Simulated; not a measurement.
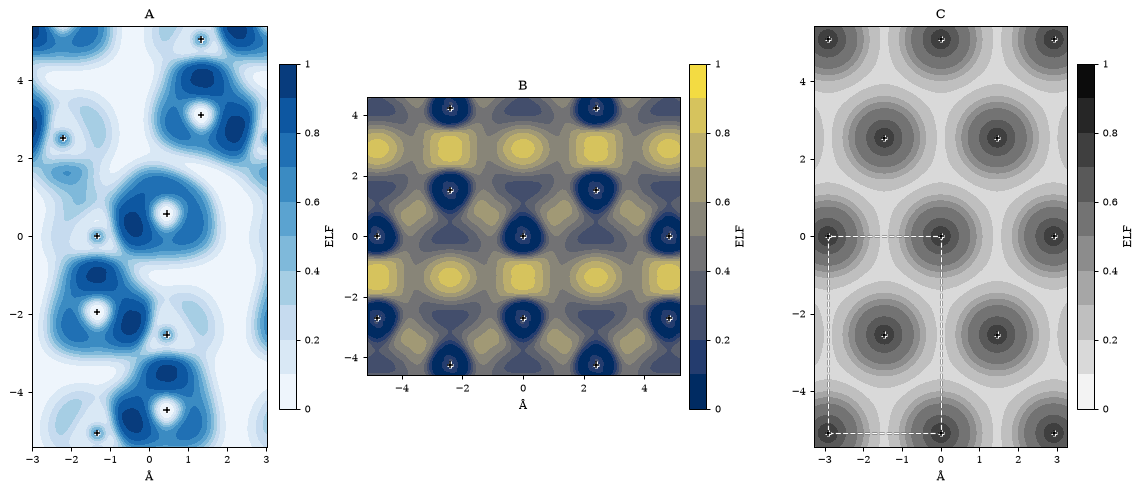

The electron localisation function of 3 systems, each on a plane through atoms (crosses mark nuclei in the plane).

The calculation used an electronic-structure code, DFT r2SCAN, scalar-relativistic, plane waves, PAW.

System 1: SiC, the (010) plane of the conventional cell. Space group Cm; not relaxed (largest force 1.5 eV/Å).

```yaml
crystal:
  lattice:
    - [-4.61400, -2.66389, 0.00000]
    - [-1.53800, 2.66389, 0.00000]
    - [2.30700, 1.33195, -10.09600]
  atoms:
    - { symbol: Si, position: [0.00646, 0.00000, 0.34625] }
    - { symbol: Si, position: [0.50646, 0.50000, 0.34625] }
    - { symbol: Si, position: [0.25646, 0.00000, 0.84625] }
    - { symbol: Si, position: [0.75646, 0.50000, 0.84625] }
    - { symbol: Si, position: [0.21479, 0.00000, 0.09625] }
    - { symbol: Si, position: [0.71479, 0.50000, 0.09625] }
    - { symbol: Si, position: [0.46479, 0.00000, 0.59625] }
    - { symbol: Si, position: [0.96479, 0.50000, 0.59625] }
    - { symbol: C, position: [0.41021, 0.50000, 0.15375] }
    - { symbol: C, position: [0.91021, 0.00000, 0.15375] }
    - { symbol: C, position: [0.16021, 0.00000, 0.65375] }
    - { symbol: C, position: [0.66021, 0.50000, 0.65375] }
    - { symbol: C, position: [0.11854, 0.50000, 0.90375] }
    - { symbol: C, position: [0.61854, 0.00000, 0.90375] }
    - { symbol: C, position: [0.36854, 0.00000, 0.40375] }
    - { symbol: C, position: [0.86854, 0.50000, 0.40375] }
```

System 2: Al$_{2}$Cu, the (11̄0) plane of the conventional cell. Space group I4/mcm; a cell that goes back to a database of computed crystals (as listed there, or changed since), not necessarily the ambient phase; computed without spin polarisation.

```
Al Cu
1.0
     5.99078    0.00000    0.00000
     0.00000    5.99078    0.00000
     0.00000    0.00000    4.81216
Al Cu
8 4
Direct
  0.15946 0.34054 0.00000
  0.65946 0.84054 0.50000
  0.65946 0.15946 0.00000
  0.15946 0.65946 0.50000
  0.34054 0.84054 0.00000
  0.84054 0.34054 0.50000
  0.34054 0.15946 0.50000
  0.84054 0.65946 0.00000
  0.00000 0.00000 0.75000
  0.50000 0.50000 0.25000
  0.00000 0.00000 0.25000
  0.50000 0.50000 0.75000
```

System 3: Au, the (101) plane of the conventional cell. Space group I4/mmm; a structure from a database of computed crystals, not necessarily the ambient phase; changed on purpose from its base cell (strain along c alone, the other axes held, atoms relaxed: +1.0 %).

```
Au
1.0
     2.06219    2.06219    0.00000
    -2.06219    2.06219    0.00000
     0.00000    0.00000    4.16562
Au
2
Direct
  0.00000 0.00000 0.00000
  0.50000 0.50000 0.50000
```

**Match each panel to its system.**

Panel A is system 1, SiC: the plane holds Si and C. Si–C (1.87 Å): the ELF peaks at about 0.95 between the atoms; a shared electron pair. Panel B is system 2, Al$_{2}$Cu: the plane holds Al. Al–Al (2.70 Å): the ELF peaks at about 0.85 between the atoms. Panel C is system 3, Au: the plane holds Au. Au–Au (2.92 Å): the ELF is about 0.20 at the midpoint; no shared electron pair shows on this line.

Wall times: r2SCAN single point (2 runs, 2 to 8 atoms), 34 to 77 s each on 1 to 2 threads; r2SCAN cell relaxation (6 atoms), 5.5 min on one thread. They ran on Intel Xeon at 2.5 GHz (Skylake/Cascade Lake). Launch command of the longest: `dft run input.yaml --threads 1 --pin off --max-ram 2560MiB --backend cpu --events-out ev --progress --plain --runs-dir out`. The times give a sense of scale, and aren't a controlled comparison. The hosts were shared, so the times are rough. The program was a development build.
